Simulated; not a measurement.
System: Mo4CSe8SO (slab).

The calculation's input:

```
crystal:
  lattice:
    - [6.5653716393, 0.0, 0.0]
    - [-3.2826858196, 5.6857786249, 0.0]
    - [0.0, 0.0, 21.3415934548]
  atoms:
    - { symbol: Se, position: [0.6666666667, 0.3333333333, 0.3748548587] }
    - { symbol: Se, position: [0.6666666667, 0.8333333333, 0.3748548587] }
    - { symbol: Se, position: [0.1666666667, 0.3333333333, 0.3748548587] }
    - { symbol: Se, position: [0.1666666667, 0.8333333333, 0.3748548587] }
    - { symbol: Mo, position: [0.5000562846, 0.4999933932, 0.4534274904] }
    - { symbol: Mo, position: [0.5002372442, 0.0001194064, 0.4533640824] }
    - { symbol: Mo, position: [-9.88509e-05, 0.4999871069, 0.4531855969] }
    - { symbol: Mo, position: [-0.0001138362, -5.48101e-05, 0.4533882323] }
    - { symbol: Se, position: [0.667330328, 0.3335664704, 0.5318098377] }
    - { symbol: Se, position: [0.6665720967, 0.8333441384, 0.531961515] }
    - { symbol: Se, position: [0.1661890128, 0.3336525792, 0.531744209] }
    - { symbol: Se, position: [0.1668074971, 0.8328349043, 0.5316404047] }
    - { symbol: O, position: [-0.0768645557, 0.8212035621, 0.686918122] }
    - { symbol: C, position: [0.1116508669, 0.9866375509, 0.6882432094] }
    - { symbol: S, position: [0.3636523021, 1.2088617714, 0.6892028176] }
basis:
  ecutwfc: 420
kpoints:
  mp_grid: { grid: [3, 3, 1] }
hamiltonian:
  xc: pbe
  dispersion: d3bj
scf:
  occupations: { method: gaussian, width: 0.05 }
output:
  forces: true
  eigenvalues: true
  write_density: true
  volumetric_format: npy
efield:
  axis: 3
  dipole_correction: true
  ramp_width: 0.04
```

Launched as:

```sh
dft run input.yaml --threads 4 --pin off --max-ram 10240MiB --backend cpu --events-out ev --progress --plain --runs-dir out
```

Computed without spin polarisation.

Method: DFT PBE+D3(BJ), scalar-relativistic, plane waves, PAW.

**What will maps of the valence pseudo-density show?**

Mo–Se (2.53 Å): the density is about 0.53 e/Å³ at the midpoint.

**Does the calculation give a band gap?**

It is gapped, with a Kohn–Sham gap of 1.6 eV at the computed k-points (the band edges may lie off the mesh, which would make the gap smaller).

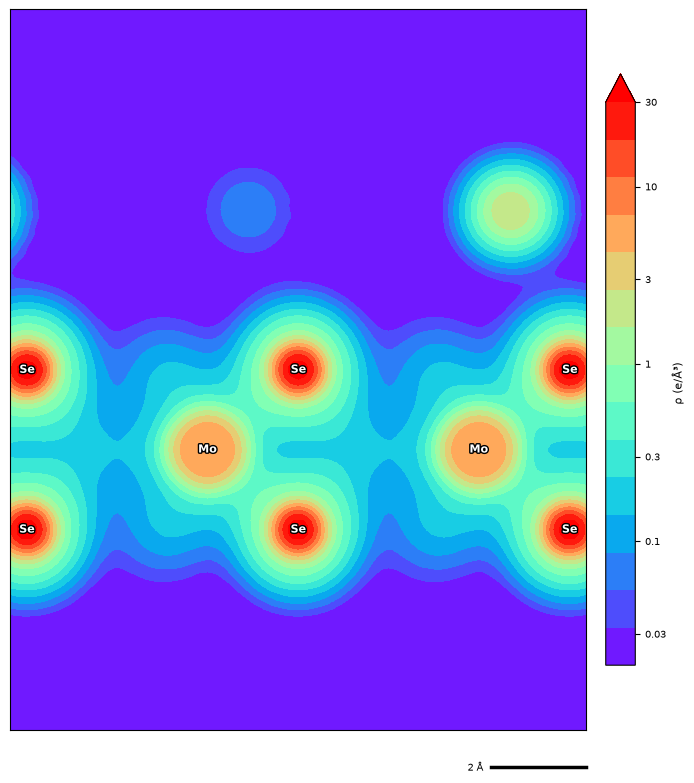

Computed valence pseudo-density on the (110) plane of the calculation cell, a cut from vacuum to vacuum. Atoms just off the plane (O, 0.8 Å away and C, 0.3 Å away) can leave unmarked features too.

Core electrons are frozen (PAW), and the valence fields are smoothed inside the atomic spheres.

Run time: the PBE+D3(BJ) single point behind this (15 atoms in its input) took 14 s of wall time on 4 threads of Intel Xeon 6975P-C (Granite Rapids), with a peak memory of 2.2 GiB. The host was shared, so the time is rough. The program was a development build.
